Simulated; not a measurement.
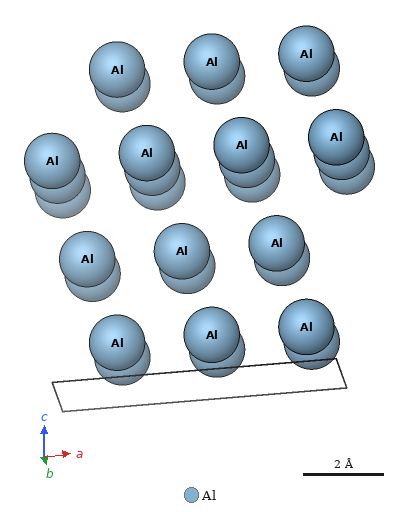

Starting structure of a slab of composition Al (cut from the Fm-3m phase). The picture is a spheres-only view of the 3 × 2 repeat of the cell, outlined in the plane, without the vacuum, seen from a free direction.

Case: clean slab, lower half held. The slab is the (1 1 1) face of Al. 2 atoms are held fixed.

The calculation used DFT PBEsol, scalar-relativistic, plane waves, PAW.

Input
```yaml
crystal:
  lattice:
    - [2.839427007, 0.0, 0.0]
    - [-1.4197135035, 2.4590159203, 0.0]
    - [0.0, 0.0, 23.955147329]
  atoms:
    - { symbol: Al, position: [0.6666666667, 0.3333333333, 0.3548297943] }
    - { symbol: Al, position: [0.3333333333, 0.6666666667, 0.4516099314] }
    - { symbol: Al, position: [0.0, 0.0, 0.5483900686] }
    - { symbol: Al, position: [0.6666666667, 0.3333333333, 0.6451702057] }
basis:
  ecutwfc: 420
kpoints:
  mp_grid: { grid: [12, 12, 1] }
hamiltonian:
  xc: pbesol
scf:
  occupations: { method: gaussian, width: 0.1 }
output:
  forces: true
  eigenvalues: true
  write_density: true
  write_potential: true
  elf: true
  volumetric_format: npy
relax:
  adjacent_minimum: "off"
  f_tol: 0.03
  max_steps: 70
  constraints: [{ sites: [0, 1] }]
efield:
  axis: 3
  dipole_correction: true
  ramp_width: 0.04
```

Launched with:
```bash
dft run input.yaml --threads 1 --pin off --max-ram 2560MiB --backend cpu --events-out ev --progress --plain --runs-dir out
```

Where does the constrained relaxation end?

Al3 moves most: 0.028 Å along the normal (−c). The cell stays as it was. Near-neighbour distances that change, for instance: Al2–Al3 2.839 → 2.817 Å, Al3–Al4 2.839 → 2.846 Å. Over 2 geometry steps the energy falls by 1.2 meV per cell of the calculation. The largest force component left free by the constraints goes from 0.11 to 0.0011 eV/Å.

Run time: a run of the PBEsol relaxation behind this (4 atoms in its input) took 17 s (wall time) on one thread of Arm Neoverse V1, with a peak memory of 0.3 GiB. The host was shared with other jobs. The program was a development build.
